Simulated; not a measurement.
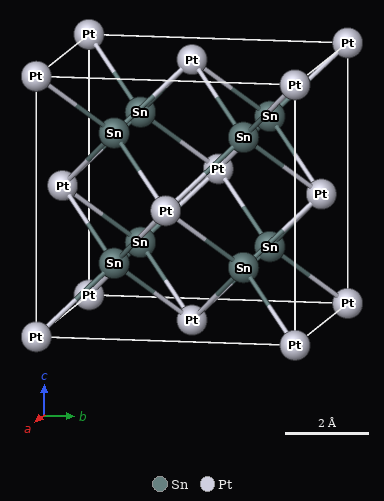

Lattice vibrations of solid Sn2Pt, space group Fm-3m (No. 225), at the zone centre. The picture is a ball-and-stick view of the conventional cell (4 times the calculation's cell), seen slightly off an axis. Lengths and directions refer to the drawn axes.

Theory: DFT LDA, scalar-relativistic, plane waves, PAW. Set-up: plane-wave cutoff 420 eV; k-point mesh 12 × 12 × 12; occupations fermi dirac; smearing width 0.15 eV; no spin polarisation.

The frequencies depend somewhat on the k-mesh and the smearing.

**Give the spectrum at this point.**

The calculation's cell holds 3 atoms, so there are 6 optical modes, in 2 levels. The optical modes span T₁u + T₂g. No level is unstable.

```json
{"level": "1", "symmetry": "T₁u", "frequency (cm⁻¹)": "134", "activity": "infrared-active"}
{"level": "2", "symmetry": "T₂g", "frequency (cm⁻¹)": "145", "activity": "Raman-active"}
```

The crystal is a metal, so free carriers screen the infrared response.

The displacement patterns (one member of each degenerate set):

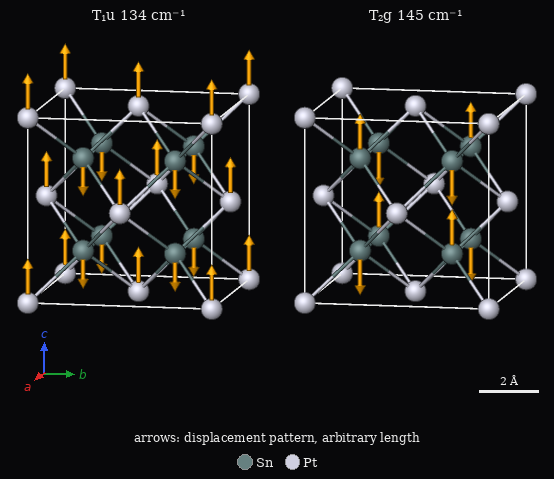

Timing: a run of the LDA phonon calculation behind this took 85 s on one thread of Arm Neoverse V2, with a peak memory of 1.1 GiB. Launch command: `dft run input.yaml --threads 1 --pin off --max-ram 3072MiB --backend cpu --events-out ev --progress --plain --runs-dir out`. The host was shared, so the time is rough. The program was a development build.
